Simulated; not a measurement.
Ti8C5

Input

```
crystal:
  lattice:
    - [3.0642021115, 1.7691179139, 4.9465676717]
    - [-3.0642021115, 1.7691179139, 4.9465676717]
    - [0.0, -3.5382358279, 4.9465676717]
  atoms:
    - { symbol: Ti, position: [0.24968831, 0.76317164, 0.24968831] }
    - { symbol: Ti, position: [0.24968831, 0.24968831, 0.76317164] }
    - { symbol: Ti, position: [0.76317164, 0.24968831, 0.24968831] }
    - { symbol: Ti, position: [0.23682836, 0.75031169, 0.75031169] }
    - { symbol: Ti, position: [0.75031169, 0.23682836, 0.75031169] }
    - { symbol: Ti, position: [0.75031169, 0.75031169, 0.23682836] }
    - { symbol: Ti, position: [0.24458575, 0.24458575, 0.24458575] }
    - { symbol: Ti, position: [0.75541425, 0.75541425, 0.75541425] }
    - { symbol: C, position: [0.0, 0.0, 0.5] }
    - { symbol: C, position: [0.5, 0.0, 0.0] }
    - { symbol: C, position: [0.0, 0.5, 0.0] }
    - { symbol: C, position: [0.5, 0.5, 0.5] }
    - { symbol: C, position: [0.0, 0.0, 0.0] }
basis:
  ecutwfc: 500
kpoints:
  mp_grid: { grid: [6, 6, 6] }
hamiltonian:
  xc: r2scan
scf:
  occupations: { method: gaussian, width: 0.1 }
output:
  forces: true
  stress: true
  eigenvalues: true
  write_density: true
  write_potential: true
  elf: true
  volumetric_format: npy
relax:
  adjacent_minimum: "off"
  f_tol: 0.01
  max_steps: 40
```

Launched as:

```sh
dft run input.yaml --threads 4 --pin off --max-ram 10240MiB --backend cpu --events-out ev --progress --plain --runs-dir out
```

Below, planes, directions and counts refer to the conventional cell (a = 6.13 Å, b = 6.13 Å, c = 14.84 Å, α = 90.00°, β = 90.00°, γ = 120.00°).

Space group R-3m; a cell that goes back to a database of computed crystals (as listed there, or changed since), not necessarily the ambient phase; computed without spin polarisation.

Theory: DFT r2SCAN, scalar-relativistic, plane waves, PAW.

The density is the valence pseudo-density of a PAW calculation; it isn't the true density close to the nuclei.

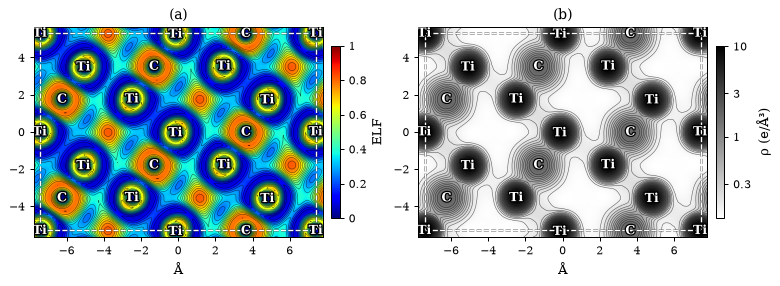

Figure 1. (a) electron localisation function; (b) valence pseudo-density on the (110) plane of the conventional cell.

Read the bonding off the picture.

Answer. The plane passes through Ti and C nuclei. Ti–C (2.10 Å): ρ is about 0.57 e/Å³ halfway; the ELF peaks at about 0.80 in the valence shell of C, 0.7 Å from its nucleus, and is about 0.25 at the midpoint. Ti–Ti (2.97 Å): ρ is about 0.21 e/Å³ halfway; the ELF is about 0.20 at the midpoint (no localised pair shows between them). Ti–Ti (3.12 Å): the density is about 0.18 e/Å³ at the midpoint; the ELF is about 0.30 at the midpoint; no localised pair shows between them. Between the atoms the lowest density in this plane is 0.13 e/Å³. The ELF has a maximum of about 0.80 in the space between the atoms, 2.2 Å from six Ti atoms, on no atom or two-centre bond. The features right at Ti lie inside the PAW spheres, where the map follows smoothed inner orbitals and isn't to be read closely.

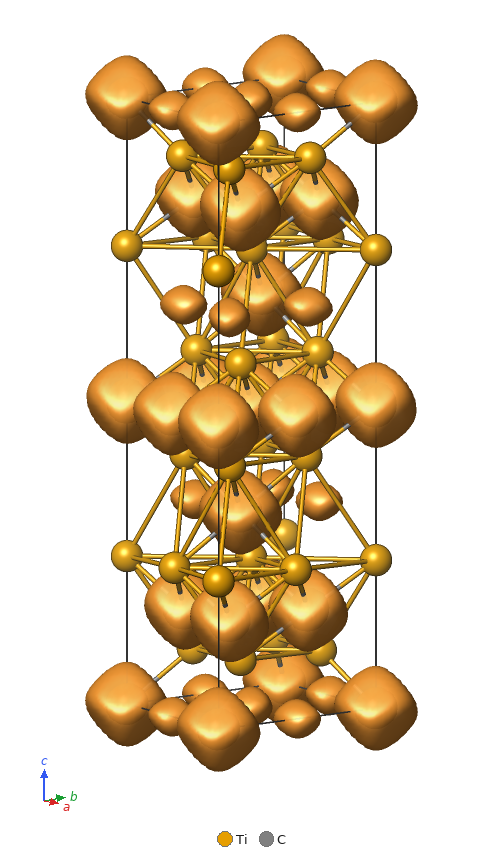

Figure 2. Isosurface of the ELF at 0.7 (orange), seen slightly off an axis. Only the valence region is drawn (cores and ρ < 0.01 e/Å³ removed). Sticks mark near contacts.

Describe the localisation domains.

Answer. At this value the surface marks out 15 regions wrapped around C (the valence shell of each) and nine pockets between the atoms, centred on no nucleus (multi-centre or interstitial), counted in one cell of 39 atoms. Regions shared between cells count once. Profiles from the grid: Ti–Ti (2.89 Å): the ELF is about 0.20 at the midpoint (no localised pair shows between them).

Does the calculation give a band gap?

Answer. It is metallic or semimetallic at this level of theory: no gap opens.

The r2SCAN relaxation behind this (13 atoms in its input) took 2.4 min of wall time on 4 threads of AMD EPYC (Zen 3), with a peak memory of 1.4 GiB. The host was shared, and the program was a development build.
